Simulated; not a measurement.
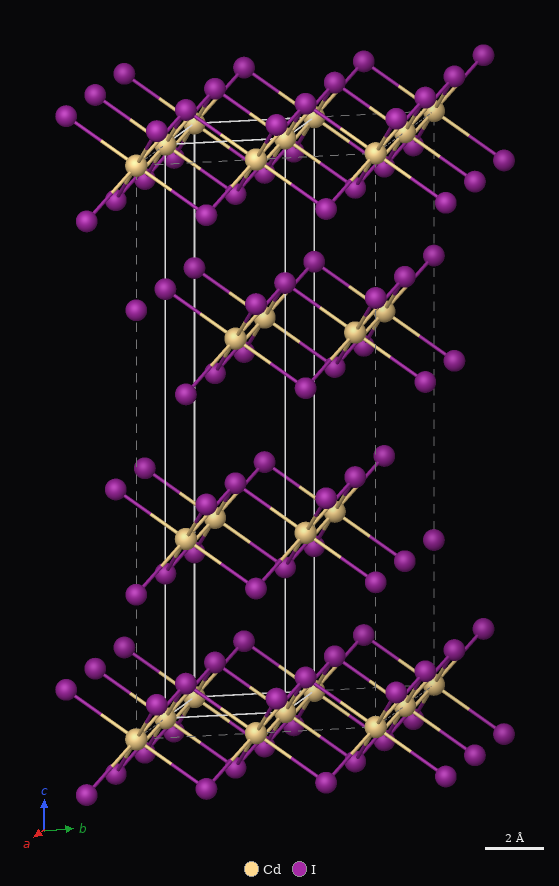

We look at a ball-and-stick model of the crystal slightly off an axis. One conventional unit cell is drawn solid; the view covers 2×2×1 cells. Some neighbours outside the box are added.

Characterise what is shown.

- It has the composition CdI$_{2}$.
- The lattice is rhombohedral (trigonal R) and the space group R-3m (No. 166).
- Prototype: cadmium chloride (CdCl₂) type.
- In the cell are 3 Cd, 6 I, which makes 3 formula units.
- Around each Cd lie six I in an octahedral arrangement at about 3.0 Å. Each I atom has three Cd in a trigonal pyramidal arrangement at about 3.0 Å around it.
- The contacts within bonding distance build CdI2 layers parallel to (001).

The starting point was a structure as deposited in the Crystallography Open Database, with elements exchanged, so it need not be a known form of the compound. The cell was then strained or its atoms displaced on purpose. It went into a calculation with the program.

Time and hardware: the PBE single point behind this (3 atoms in its input) took 6.9 s of wall time on one thread (processor not recorded). The program was a development build.
